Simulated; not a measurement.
# A series of single points on GaN

System: GaN (Cc, 4 atoms in the cell).
Method: DFT r2SCAN, scalar-relativistic, plane waves, PAW, no spin polarisation.

The 5 runs differ only in the geometry, by a shift of atoms along one path in a fixed cell. The shift s is measured from run 3: Ga1 moves along the Cartesian direction (1.00, 0.00, 0.00), and Ga2 with it in fixed proportion. The structure derives from an entry of the Crystallography Open Database.

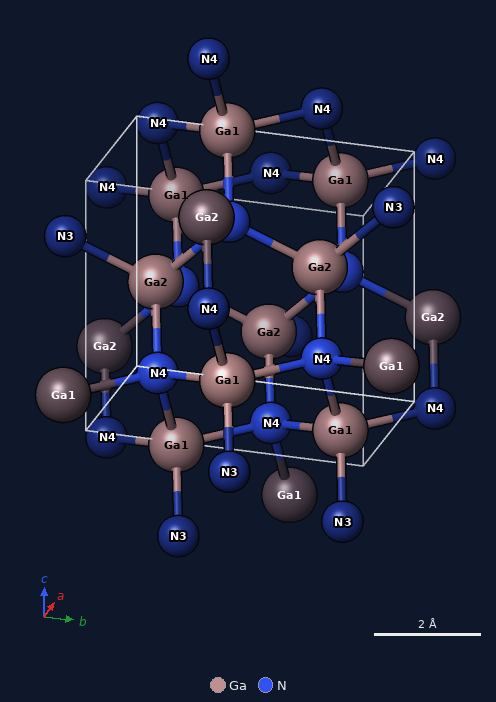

Figure 1. The structure of run 3 (ball-and-stick view of the cell 2 times as large as that of the calculation, set on its symmetry axes, seen at an oblique angle; neighbours outside the cell are drawn fainter; atoms are numbered from 1 in the order of the input).

## Input of run 3
```yaml
crystal:
  lattice:
    - [3.1799996605, 0.0, 0.0]
    - [-1.5899998303, 2.75396049, 0.0]
    - [0.0, 0.0, 5.166]
  atoms:
    - { symbol: Ga, position: [0.3726415136, 0.6666666667, 0.0] }
    - { symbol: Ga, position: [0.705974847, 0.3333333333, 0.5] }
    - { symbol: "N", position: [0.3333333333, 0.6666666667, 0.375] }
    - { symbol: "N", position: [0.6666666667, 0.3333333333, 0.875] }
basis:
  ecutwfc: 500
kpoints:
  mp_grid: { grid: [12, 12, 6] }
hamiltonian:
  xc: r2scan
scf:
  occupations: { method: gaussian, width: 0.05 }
output:
  forces: true
  stress: true
  eigenvalues: true
```

Command:
```bash
dft run input.yaml --threads 1 --pin off --max-ram 2560MiB --backend cpu --events-out ev --progress --plain --runs-dir out
```

Run 2 differs from it as follows:
```diff
-    - { symbol: Ga, position: [0.3726415136, 0.6666666667, 0.0] }
-    - { symbol: Ga, position: [0.705974847, 0.3333333333, 0.5] }
+    - { symbol: Ga, position: [0.3529874235, 0.6666666667, 0.0] }
+    - { symbol: Ga, position: [0.6863207568, 0.3333333333, 0.5] }
```

## Results, with one run withheld

| run | shift s of Ga1 (Å) | free energy per atom, from the lowest run given (meV) | pressure (GPa) | gap on the mesh (eV) | force along the path (eV/Å) |
| --- | --- | --- | --- | --- | --- |
| 1 | −0.3750 | 161.68 | 7.97 | 2.13 | 7.141 |
| 2 | −0.0625 | ? | ? | ? | ? |
| 3 | 0.0000 | 0.00 | 2.75 | 2.25 | −3.328 |
| 4 | 0.0625 | 65.98 | 4.90 | 2.18 | −5.144 |
| 5 | 0.1875 | 290.38 | 12.06 | 2.10 | −9.378 |

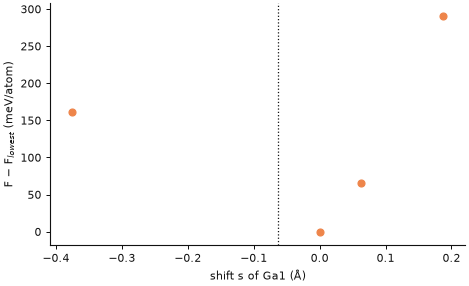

Figure 2. Free energy per atom of the runs given; the dotted line marks run 2.

Estimate the energy of run 2 from the others.

A quadratic polynomial in the coordinate, fitted to the 4 runs given, misses them by at most 1.98 meV per atom. With x = s + 0.0312, it reads F = −25.896 + 670.25 x + 3537.1 x² (meV per atom). At run 2 it gives −43.41 meV per atom, and the run itself gives −38.64. The slope of the fit gives a force −dF/ds of −1.795 eV/Å along the path (summed over the atoms that move), and the printed forces give −1.633 eV/Å. The fit has its minimum at s = −0.1259 Å. So low a polynomial doesn't follow these energies more closely. The gap on the mesh lies between 2.10 eV (run 5) and 2.33 eV (run 2); run 2 has 2.33 eV. These are gaps of this functional on this mesh, which can miss the band edges; they aren't the measured gap.

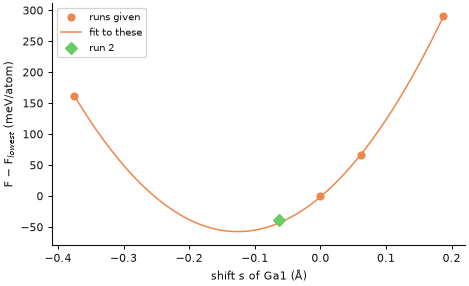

Figure 3. The fit and the withheld run.

## Output, shortened to warnings, some set-up lines, iterations and results (run 2)
```
Basis set: ecut = 500 eV, 1129 PW (Γ), exchange–correlation on 96×96×160 points (64 copies of the dense FFT grid, shifted against one another)
Symmetry: 2 space group operations
k-points: 242 of 864 (time reversal used)
Initial density: superposition of atomic densities (neutral atoms: chi_scale 0, normalization atom), corrected by the library's trained network
[...]
SCF iter   1: F=—  HF=-8352.657164 eV  |F-HF|=—  |Δ(HF+E_count)|=         —  Δρ=1.25e-2  dr2=2.68e-2  dr2_τ=1.96e-1  ethr=1.77e-3  ⟨swp⟩=5.0  Hψ=21445  notcnv=0
SCF iter   2: F=—  HF=-8352.721531 eV  |F-HF|=—  |Δ(HF+E_count)|=   6.44e-2  Δρ=5.88e-3  dr2=9.53e-3  dr2_τ=3.16e-4  ethr=7.43e-5  ⟨swp⟩=2.0  Hψ=12584  notcnv=0
SCF iter   3: F=—  HF=-8352.720981 eV  |F-HF|=—  |Δ(HF+E_count)|=   5.51e-4  Δρ=3.71e-3  dr2=2.66e-3  dr2_τ=8.86e-5  ethr=2.65e-5  ⟨swp⟩=2.2  Hψ=9313  notcnv=0
SCF iter   4: F=—  HF=-8352.720992 eV  |F-HF|=—  |Δ(HF+E_count)|=   1.12e-5  Δρ=3.03e-4  dr2=2.18e-5  dr2_τ=8.01e-6  ethr=7.40e-6  ⟨swp⟩=2.0  Hψ=9632  notcnv=0
SCF iter   5: F=—  HF=-8352.721015 eV  |F-HF|=—  |Δ(HF+E_count)|=   2.30e-5  Δρ=1.28e-4  dr2=3.92e-6  dr2_τ=4.13e-7  ethr=6.05e-8  ⟨swp⟩=2.0  Hψ=9255  notcnv=0
SCF iter   6: F=—  HF=-8352.721019 eV  |F-HF|=—  |Δ(HF+E_count)|=   4.31e-6  Δρ=3.25e-5  dr2=5.08e-7  dr2_τ=2.29e-8  ethr=1.09e-8  ⟨swp⟩=2.7  Hψ=9680  notcnv=0
SCF iter   7: F=—  HF=-8352.721019 eV  |F-HF|=—  |Δ(HF+E_count)|=   5.94e-9  Δρ=1.67e-5  dr2=1.25e-7  dr2_τ=7.60e-9  ethr=2.78e-10  ⟨swp⟩=6.0  Hψ=25197  notcnv=0
SCF iter   8: F=-8352.721019 eV  HF=-8352.721019 eV  |F-HF|=1.26e-8  |Δ(HF+E_count)|=   2.07e-8  Δρ=7.04e-6  dr2=2.23e-8  dr2_τ=3.53e-10  ethr=2.78e-10  ⟨swp⟩=4.0  Hψ=16448  …
SCF 1 converged in 8 iterations: F = -8352.721019 eV  dr2 = 2.23e-8
SCF converged after 8 iterations
Free energy (F): -8352.721019 eV
Harris-Foulkes:  -8352.721019 eV  (|F-HF|=1.26e-8)
Internal energy: -8352.721019 eV  (E = F + TS)
E sigma→0 (E₀):  -8352.721019 eV
Fermi energy:    10.793309 eV
--- Per-component energies (eV) ---
  E_band       = -27.194672
  E_kinetic    = 494.924962
  E_local      = -3896.769352  (includes V_loc(G=0)·N_el)
  E_nonlocal   = 952.983537
  E_hartree    = 1799.095407
  E_xc         = -243.762645
  E_vxc        = -287.559094  (∫ρ·V_xc dr)
  E_paw        = -4274.655421  (= ΣΔE_a)
  E_vpaw       = -904.661452  (= ΣTr[D̂ρ^β])
  E_aug_tail   = -0.000042  (compensation charges beyond the density's cutoff)
  E_vtau       = 15.693476  (kinetic-family band-sum trace: ∫τ·v_τ [+ j·A + Jᵃ·Aᵃ] dr)
  E_ewald      = -3183.172196
  E_core_change = -1.365269  (= ΣΔE_core)
  E_smearing   = -0.000000  (= −TS)
  E_closure    = 0.000000  (closes the sum)
  Σ components = -8352.721019   (vs F -8352.721019, Δ=0.00e0)
--- Forces (eV/Å), atoms counted from 1 ---
  atom   1  Ga    -0.81665599     0.08687725    -0.07793651
  atom   2  Ga    -0.81665599    -0.08687725    -0.07793651
  atom   3  N      0.81665036     0.09169438     0.07794896
  atom   4  N      0.81665036    -0.09169438     0.07794896
  max |Σ_I F_I| component: 2.49e-5 eV/Å
--- Stress (GPa, compression-positive) ---
        1.266565       0.000000      -2.499833
        0.000000       0.719840      -0.000000
       -2.499839      -0.000000       2.489644
  P = ⅓ Tr σ = 1.4920 GPa (14.920 kbar)
```

Run times: 5 timed runs behind this (r2SCAN single point; inputs of 4 atoms) needed 31 to 35 s of wall time each (median 33 s), on one thread of Intel Xeon Platinum 8488C (Sapphire Rapids). The hosts were shared, so the times are rough. The program was a development build.
